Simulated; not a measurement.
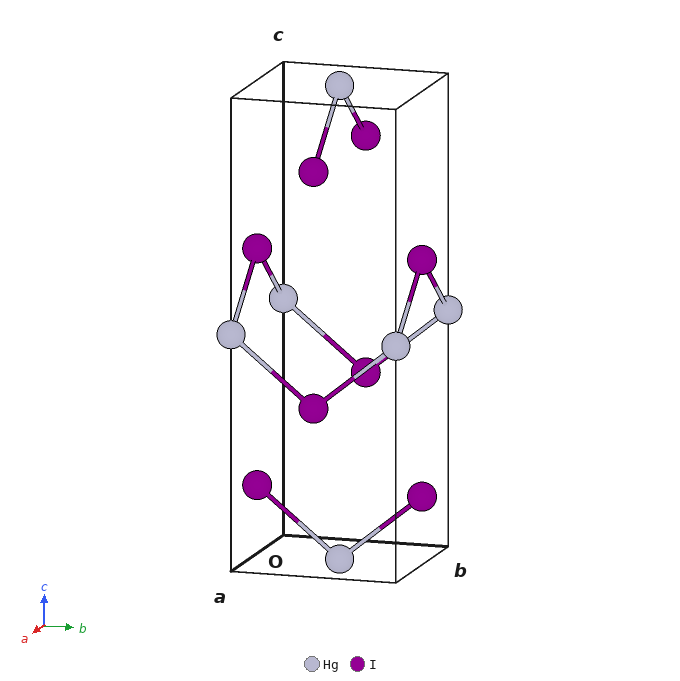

Crystal: HgI₂, the geometry relaxed with the program, DFT PBE+D3(BJ), scalar-relativistic, plane waves, PAW. One unit cell is drawn above. All values are computed from the atomic coordinates in the standard setting (tolerance 0.002 Å).

```yaml
crystal:
  lattice:
    - [4.40992, 0.00000, 0.00000]
    - [0.00000, 4.40992, 0.00000]
    - [0.00000, 0.00000, 12.37482]
  atoms:
    - { symbol: Hg, position: [0.50000, 0.50000, 0.00000] }
    - { symbol: Hg, position: [0.00000, 0.00000, 0.50000] }
    - { symbol: I, position: [0.50000, 0.00000, 0.14400] }
    - { symbol: I, position: [0.50000, 0.00000, 0.64400] }
    - { symbol: I, position: [0.00000, 0.50000, 0.35600] }
    - { symbol: I, position: [0.00000, 0.50000, 0.85600] }
```

**What is its point group?**

4/mmm (D4h), order 16, tetragonal system: one fourfold axis, four twofold axes, five mirror planes, an inversion centre.

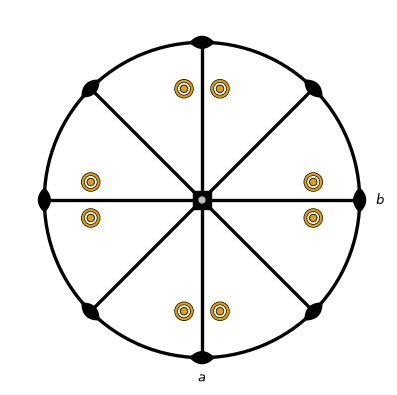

Stereographic projection: filled dots lie in the upper hemisphere, open rings in the lower; heavy lines are mirror planes (a heavy rim: a mirror in the plane of the page); lens, triangle, square and hexagon are 2-, 3-, 4- and 6-fold axes, a lens in an open square is −4, a triangle in an open hexagon −6; thin dashed diameters join the ends of axes that lie in the page; a small open circle marks inversion. The poles are one general form. The c axis points at the viewer.

**What does this class allow?**

Class 4/mmm is centrosymmetric, so neither piezoelectric nor pyroelectric; it is not chiral. Its Laue class is 4/mmm.

Run time: the PBE+D3(BJ) cell relaxation behind this (6 atoms in its input) took 2.6 min (wall time) on one thread of Intel Xeon Platinum 8375C (Ice Lake). The command was `dft run input.yaml --threads 1 --pin off --max-ram 2560MiB --backend cpu --events-out ev --progress --plain --runs-dir out`. The host was shared, so the time is rough. The program was a development build.
